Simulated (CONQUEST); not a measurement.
# A series of single points on MgBr2

System: MgBr2 (P-3m1, 6 atoms in the cell).
Method: Kohn-Sham DFT of a periodic cell, PBEsol, PseudoDojo NC PBEsol, no spin polarisation (CONQUEST 1.3).

The 7 runs differ only in the geometry, by an even scaling of the cell at fixed fractional positions. The structure derives from an entry of the Crystallography Open Database.

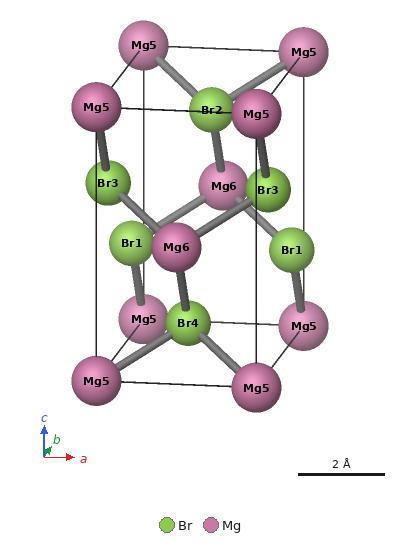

Figure 1. The structure of run 4 (ball-and-stick view of the cell of the calculation, seen slightly off an axis; atoms are numbered from 1 in the order of the input). An atom can appear more than once, as a periodic image.

**Input of run 4**
```
IO.Title MgBr2
IO.Coordinates coords.dat
IO.FractionalAtomicCoords T
IO.Iprint 2
IO.Iprint_init 1
General.NumberOfSpecies 2
General.PseudopotentialType hamann
AtomMove.TypeOfRun static
AtomMove.FullStress T
Grid.PointsAlongX 36
Grid.PointsAlongY 60
Grid.PointsAlongZ 64
DM.SolutionMethod diagon
Diag.MPMesh T
Diag.GammaCentred T
Diag.MPMeshX 7
Diag.MPMeshY 5
Diag.MPMeshZ 4
Diag.kT 0.00183747
minE.SCTolerance 1e-6
SC.MaxIters 100
IO.AtomChargeOutput T
%block ChemicalSpeciesLabel
1 79.900 Br
2 24.310 Mg
%endblock
```

Command:
```bash
OMP_NUM_THREADS=1 Conquest
```

Lattice vectors (Å) and fractional positions of run 4:
```
   3.810000    0.000000    0.000000
   0.000000    6.260000    0.000000
   0.000000    0.000000    6.599114
Br  0.000000  0.750000  0.333333
Br  0.500000  0.750000  0.833333
Br  0.000000  0.250000  0.666667
Br  0.500000  0.250000  0.166667
Mg  0.000000  0.000000  0.000000
Mg  0.500000  0.000000  0.500000
```

Run 6 has the same physical settings and fractional positions; its lattice vectors (Å) are:
```
   3.860137    0.000000    0.000000
   0.000000    6.342378    0.000000
   0.000000    0.000000    6.685954
```

**Results, with one run withheld**

```tsv
run	volume per atom (Å³)	free energy per atom, from the lowest run given (meV)	pressure (GPa)	gap on the mesh (eV)
1	24.658	12.42	2.83	4.60
2	25.183	5.08	1.71	4.49
3	25.707	1.05	0.74	4.39
4	26.232	0.00	−0.12	4.29
5	26.757	1.62	−0.88	4.20
6	27.281	?	?	?
7	27.806	12.22	−2.28	4.03
```

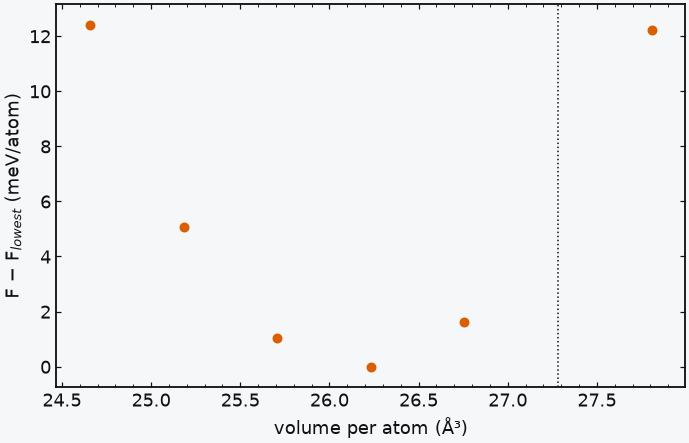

Figure 2. Free energy per atom of the runs given; the dotted line marks run 6.

What should run 6 give?

A cubic polynomial in V^(−2/3) (the Birch–Murnaghan form), fitted to the 6 runs given, misses them by at most 0.02 meV per atom. With x = V^(−2/3) − 0.11387 Å⁻², it reads F = 0.060516 + 496.54 x + 5.9718e+05 x² − 1.3682e+06 x³ (meV per atom). At run 6 it gives 5.78 meV per atom, and the run itself gives 5.78. The slope of the fit gives a pressure −dF/dV of −1.63 GPa there, and the run prints −1.64 GPa. The fit has its minimum at 26.168 Å³ per atom, where V d²F/dV² gives 42 GPa. Cell shape and fractional positions are held, so this is the stiffness under even scaling; the relaxed bulk modulus wasn't computed and can be far lower in a crystal of layers, chains or molecules like this one. The gap on the mesh goes, without turning, from 4.60 eV in run 1 to 4.03 eV in run 7; run 6 has 4.12 eV. These are gaps of this functional on this mesh, which can miss the band edges; they aren't the measured gap.

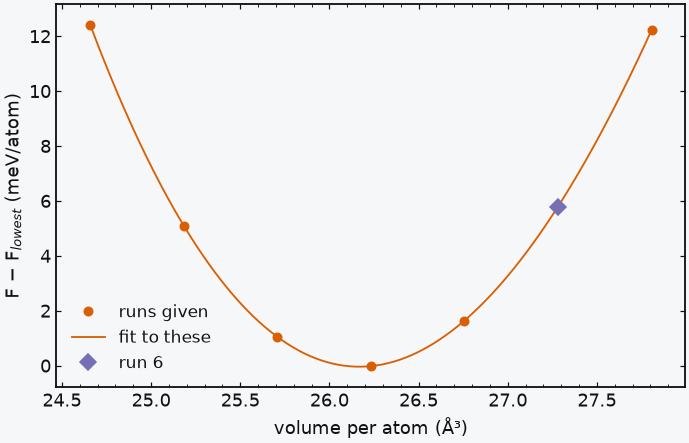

Figure 3. The fit and the withheld run.

**Some lines of the output (run 6)**
```
[...]
      Using Fermi-Dirac smearing
          DFT Total Energy                 :      -181.722667395734732 Ha
          DFT Total Energy                 :      -181.735675426168484 Ha
          DFT Total Energy                 :      -181.737085115015304 Ha
          DFT Total Energy                 :      -181.737753586566441 Ha
          DFT Total Energy                 :      -181.737808399433220 Ha
          DFT Total Energy                 :      -181.737809405766654 Ha
          DFT Total Energy                 :      -181.737809417933363 Ha
      |* DFT total energy        =      -181.737809417933363 Ha
    force: Average pressure:     -1.63995211 GPa
```

Notes: With a small basis of atomic orbitals these values can differ much from converged plane-wave results.

Cost: 7 timed runs behind this (PBEsol equation of state) needed 32 to 45 s of wall time each (median 37 s), on one thread of Intel Xeon 6975P-C (Granite Rapids). The hosts were shared with other jobs, which can slow a run.
